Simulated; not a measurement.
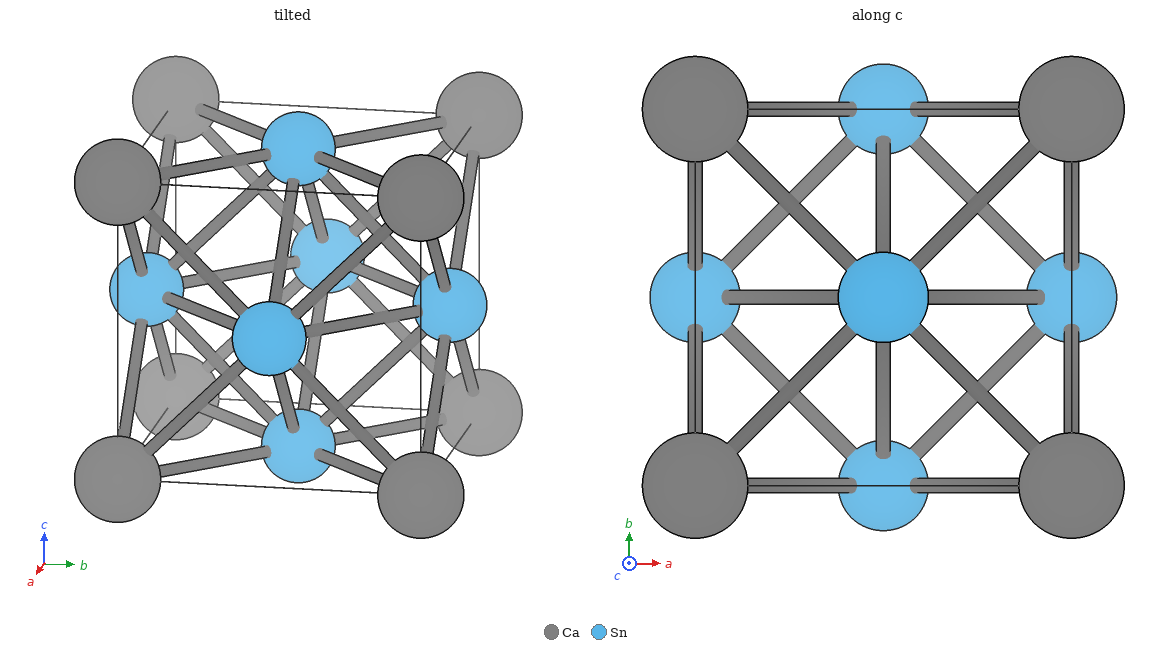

We look at a ball-and-stick model of the crystal slightly off an axis and along the c axis. Lines trace the edges of the conventional unit cell. Cell: a = 4.77 Å, b = 4.77 Å, c = 4.77 Å, α = 90.00°, β = 90.00°, γ = 90.00°.

Provenance: a structure as deposited in the Crystallography Open Database. Earlier steps of the study may have refined or changed the cell and positions. The program was used for an electronic-structure calculation on it.

Q: In words:

A: The formula is CaSn3. The atoms follow space group Pm-3m (No. 221); the Bravais lattice is primitive cubic. Prototype: Cu₃Au (L1₂) type. Cell content 1 Ca, 3 Sn; Z = 1. Taking every contact within bonding distance, one finds Ca 12 and Sn 12.

Level of theory and settings: unnamed code, DFT r2SCAN, scalar-relativistic, plane waves, PAW, E_cut = 500 eV, a 10×10×10 k-point mesh, Gaussian smearing of 0.1 eV, no spin polarisation.

Q: What is the band gap, if any?

A: No gap: in this calculation bands cross the Fermi level.

Q: What charge does Bader's analysis assign to each element?

A: Ca +1.34 e; Sn -0.45 e.

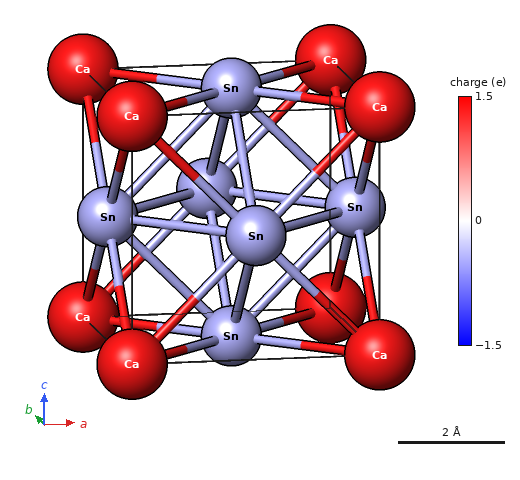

The atoms coloured by those charges. The run's cell of 4 atoms is drawn.

Q: Has the structure come to rest?

A: No. All forces vanish to within 0.01 eV/Å. The pressure is -1.1 GPa, so the cell would contract.

Timing: the r2SCAN single point behind this (4 atoms in its input) took 74 s of wall time on one thread (processor not recorded). The program was a development build.
